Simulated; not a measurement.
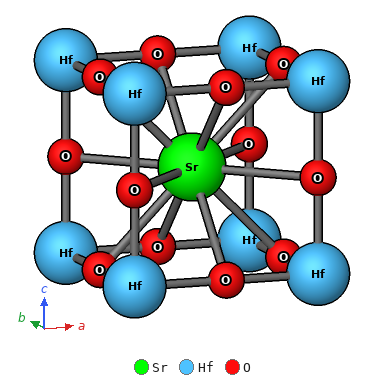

System: SrHfO₃, space group Pm-3m (No. 221). The picture shows the conventional cell.

Input of the run:
```
crystal:
  lattice:
    - [4.105808182, 0.0, 0.0]
    - [0.0, 4.105808182, 0.0]
    - [0.0, 0.0, 4.105808182]
  atoms:
    - { symbol: Sr, position: [0.5, 0.5, 0.5] }
    - { symbol: Hf, position: [0.0, 0.0, 0.0] }
    - { symbol: O, position: [0.0, 0.5, 0.0] }
    - { symbol: O, position: [0.0, 0.0, 0.5] }
    - { symbol: O, position: [0.5, 0.0, 0.0] }
kpoints:
  mp_grid: { grid: [6, 6, 6] }
hamiltonian:
  xc: pbesol
scf:
  occupations: { method: fixed }
phonons:
  method: dfpt
  dielectric: true
  qpoints: [[0, 0, 0]]
  rigid_motions: translations
```

Launched with:
```bash
dft run input.yaml --threads 2 --pin off --max-ram 29491MiB --backend cpu --events-out ev --progress --plain --runs-dir out
```

How it was computed, with an electronic-structure code: perturbation theory at the zone centre of a relaxed insulator, optical modes (intensities summed over a level), dielectric tensors and Born charges, a negative frequency is imaginary, spin-unpolarised plane waves. Level: PBEsol.

| setting | value |
| --- | --- |
| periodic directions | 3 |
| potentials | PAW |
| wave cutoff | 420 eV |
| k mesh | 6×6×6 |

Predict the infrared spectrum of the zone-centre phonons.

Three modes are imaginary, the softest at 58.8i cm⁻¹, so the structure is dynamically unstable. The strongest infrared line is at 588.3 cm⁻¹, followed by 179.3 (55 % of it).

```tsv
frequency (cm⁻¹)	degeneracy	infrared ((debye/Å)²/amu)
-58.8	3	39.9
119.5	3	0
179.3	3	36
588.3	3	65
```

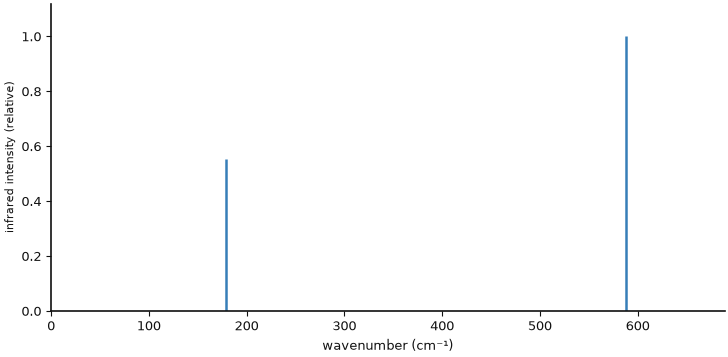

The spectrum is scaled to its strongest line. These are zero-field (TO) frequencies; inactive modes don't show. Modes with imaginary frequency are left out of the spectrum.

Time and hardware: the PBEsol phonon run behind this took 64 s of wall time on 2 threads of AMD EPYC 7R13 (Zen 3), with a peak memory of 1.2 GiB. The host was shared, and the program was a development build.
